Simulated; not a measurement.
The coordinates of a crystal:

```xyz
6
Lattice="3.4941 0.0000 0.0000 -1.7471 3.0260 0.0000 0.0000 0.0000 14.0085" Properties=species:S:1:pos:R:3 pbc="T T T"
Te    0.0000    2.0173    1.6977
Te    1.7471    1.0087    8.6999
Te    1.7471    1.0087   12.3107
Te    0.0000    2.0173    5.3086
Mo    0.0000    2.0173   10.5053
Mo    1.7471    1.0087    3.5031
```

### Summarise the structure in words.

Formula: Te2Mo. Within 0.01 Å the space group is P6_3/mmc (No. 194), primitive hexagonal: 2H molybdenite (MoS₂) type. The cell comprises 2 formula units: 4 Te, 2 Mo. Te bonds to three Mo in a trigonal pyramidal arrangement at 2.71 Å. Each Mo is bonded to six Te in a trigonal prismatic arrangement at 2.71 Å. The contacts within bonding distance build Te2Mo layers parallel to (001).

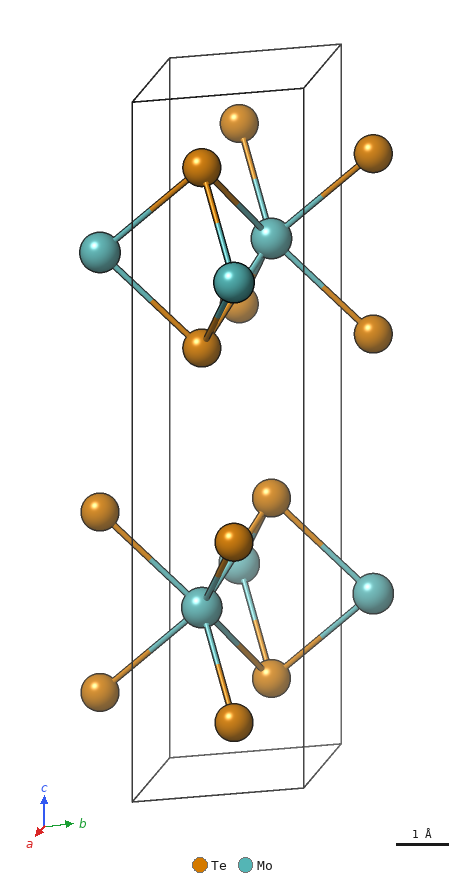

Ball-and-stick representation of a periodic structure, projected slightly off an axis. Atoms at the boundary of the unit cell (the box) are drawn once for each face, edge or corner they touch. Periodic images bonded to atoms of the box are shown as well. Colours: tellurium orange, molybdenum teal.

Starting structure: a structure listed in the Materials Project. The final geometry of a relaxation with DFT PBEsol, scalar-relativistic, plane waves, PAW is shown.

Time and hardware: the PBEsol cell relaxation behind this (6 atoms in its input) took 38 s of wall time on one thread of Intel Xeon 6975P-C (Granite Rapids). Launch command: `dft run input.yaml --threads 1 --pin off --max-ram 2560MiB --backend cpu --events-out ev --progress --plain --runs-dir out`. The host was shared, and the program was a development build.
